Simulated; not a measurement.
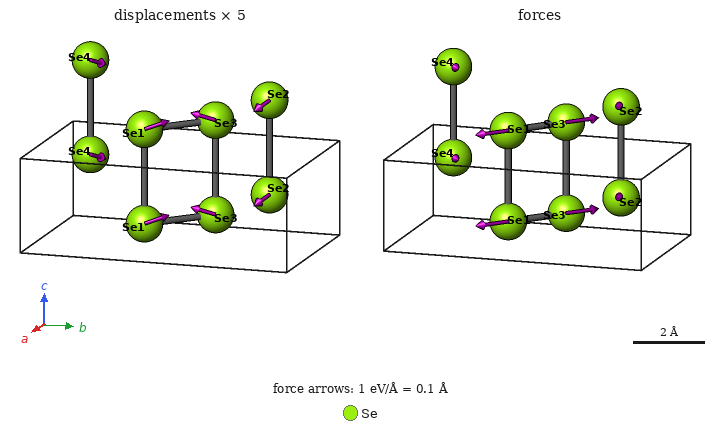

Left: a symmetric starting cell of Se, with purple arrows for the displacements applied to it (without the part that the change of the cell carries along). Right: the displaced structure with the computed forces. Besides, the cell is strained by −3.0 % along [1 2 0], −3.7 % along c, −5.0 % roughly along [3 −1 0] (volume −11.3 %). Style: ball-and-stick. Shown: the cell of the calculation, repeated 1 × 1 × 2 with one cell outlined, slightly off an axis.

Level of theory: DFT PBEsol, scalar-relativistic, plane waves, PAW. Settings: plane-wave cutoff 420 eV; k-point mesh 10 × 6 × 16; occupations gaussian; smearing width 0.1 eV; no spin polarisation.

Q: Where do the forces point?

A: Atoms are displaced by up to 0.15 Å (root mean square over those that move 0.14 Å) relative to the cell: Se3 0.15 Å along [2 −3 3]. No relaxation follows. The starting cell wasn't computed here and needn't be at equilibrium, so the pressure needn't be due to the change alone. The pressure is 19.7 GPa (not all of it need come from the change, since the unchanged cell can be under pressure at this level too). The principal stresses (compression positive) are 37.9 GPa along [2 −1 0], 11.1 GPa along [3 2 0], 10.0 GPa along c. The largest forces, 11 eV/Å, act on Se1 and Se3; on Se1 it points along [2 −1 0]. The forces point partly back along the displacements (cosine −0.66). Some distances before and after: Se–Se 2.307 → 1.938 to 2.160 Å, Se–Se 2.740 → 2.640 Å. The space group (tolerance 0.01 Å) goes from P2_12_12 (No. 18) to P2 (No. 3).

The PBEsol single point behind this (4 atoms in its input) took 2.1 min of wall time on one thread (processor not recorded). Command: `dft run input.yaml --threads 1 --pin off --max-ram 1331MiB --backend cpu --events-out ev --progress --plain --runs-dir out`. The program was a development build.
